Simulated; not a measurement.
Cu

The calculation's input:

```
crystal:
  lattice:
    - [-1.4732621048, 1.4732621048, 1.3819816208]
    - [1.4732621048, -1.4732621048, 1.3819816208]
    - [2.9465242096, 2.9465242096, 0.0]
  atoms:
    - { symbol: Cu, position: [0.0509575011, -0.0898147473, 0.0] }
    - { symbol: Cu, position: [0.4490424989, 0.5898147473, 0.5] }
basis:
  ecutwfc: 520.0
kpoints:
  mp_grid: { grid: [20, 20, 12] }
hamiltonian:
  xc: pbe
  pseudopotentials: { kind: paw, paw: { folder: soft_1 } }
scf:
  occupations: { method: gaussian, width: 0.15 }
output:
  forces: true
  stress: true
  eigenvalues: true
  write_density: true
  write_potential: true
  elf: true
  volumetric_format: npy
```

Command:

```sh
dft run input.yaml --threads 2 --pin off --max-ram 4096MiB --backend cpu --events-out ev --progress --plain --runs-dir out
```

Below, planes, directions and counts refer to the conventional cell (a = 2.50 Å, b = 4.17 Å, c = 2.50 Å, α = 90.00°, β = 112.89°, γ = 90.00°).

Space group P2₁/m; a point of a scan over the structure, not its minimum; a structure from a database of computed crystals, not necessarily the ambient phase; computed without spin polarisation; PAW files of the earlier set (soft_1).

All numbers below come from DFT PBE, scalar-relativistic, plane waves, PAW.

Question: What can the converged electron localisation function tell about the bonding?

Answer: Cu–Cu (2.50 Å): the ELF is about 0.20 at the midpoint (no shared electron pair shows on this line).

Question: Does the calculation give a band gap?

Answer: It has no gap at the Fermi level at this level of theory.

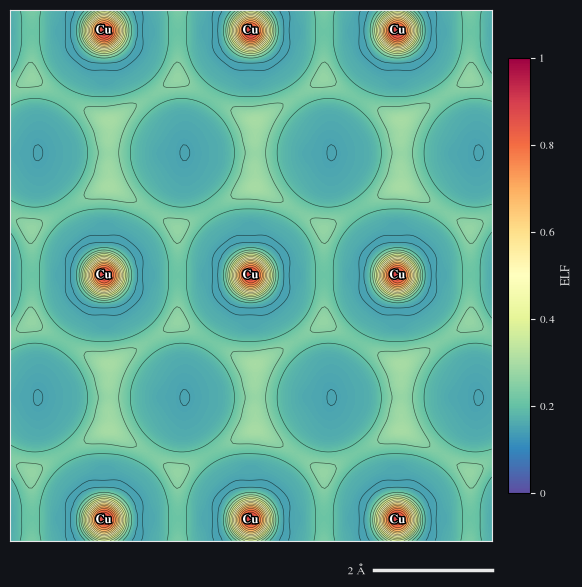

Computed electron localisation function on the (001) plane of the conventional cell. Atoms just off the plane (Cu, 0.7 Å away) can leave unmarked features too.

Timing: the PBE single point behind this (2 atoms in its input) took 72 s of wall time on 2 threads of Arm Neoverse N1, with a peak memory of 0.95 GiB. The host was shared, so the time is rough. The program was a development build.
